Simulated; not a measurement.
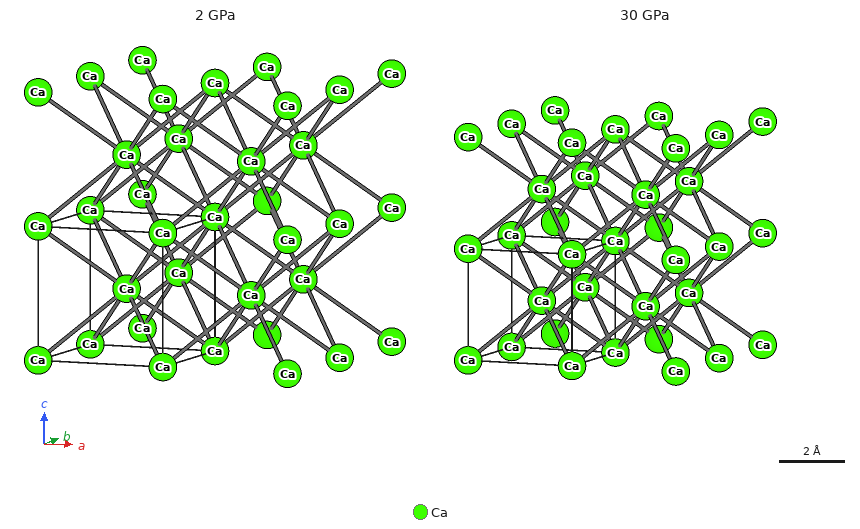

A crystal of Ca (set up in Im-3m), relaxed (cell and atoms) at several target pressures. The picture shows the first and the last member. The picture is a ball-and-stick view of the conventional cell (2 times the calculation's cell), repeated 2 × 2 × 2 with one cell outlined, seen slightly off an axis. Lengths and directions refer to the drawn axes.

Computed with an electronic-structure code: PBEsol, built-in PAW. Settings: plane-wave cutoff 420 eV; k-point mesh 8 × 8 × 8; occupations fermi-dirac; smearing width 0.05 eV; no spin polarisation; cell and atoms relaxed; force threshold 0.01 eV/Å.

```
pressure (GPa)  volume (Å³/atom)  a (Å)
             2            36.424  4.176
             5            32.680  4.028
            10            28.785  3.861
            20                 ?      ?
            30            21.040  3.478
```

> One row is withheld. What does the calculation give there?

A parabola through three neighbouring rows (5, 10, 30) gives, with Lagrange weights, (−0.8000)(32.680) + (1.5000)(28.785) + (0.3000)(21.040) = 23.346 Å³/atom. The calculation gives 23.847 Å³/atom (a = 3.627 Å). The estimate is 0.501 Å³/atom too low. From the first member to the last: Ca–Ca 4.176 → 3.478 Å, Ca–Ca 3.617 → 3.012 Å.

The whole series:

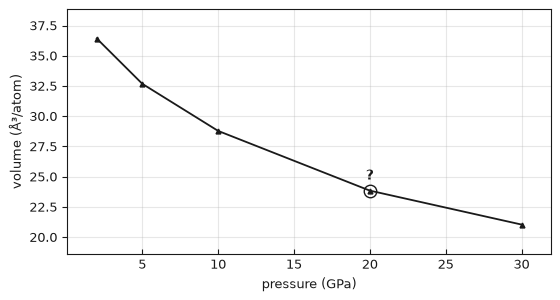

Whether another phase lies lower wasn't checked.

Time and hardware: 5 timed runs behind this (PBEsol cell relaxation) took 1.9 to 3.4 s of wall time each (median 2.3 s), on 2 threads of Arm Neoverse V2. Launch command: `dft run input.yaml --threads 2 --pin off --max-ram 5632MiB --backend cpu --events-out ev --progress --plain --runs-dir out`. The hosts were shared, and the program was a development build.
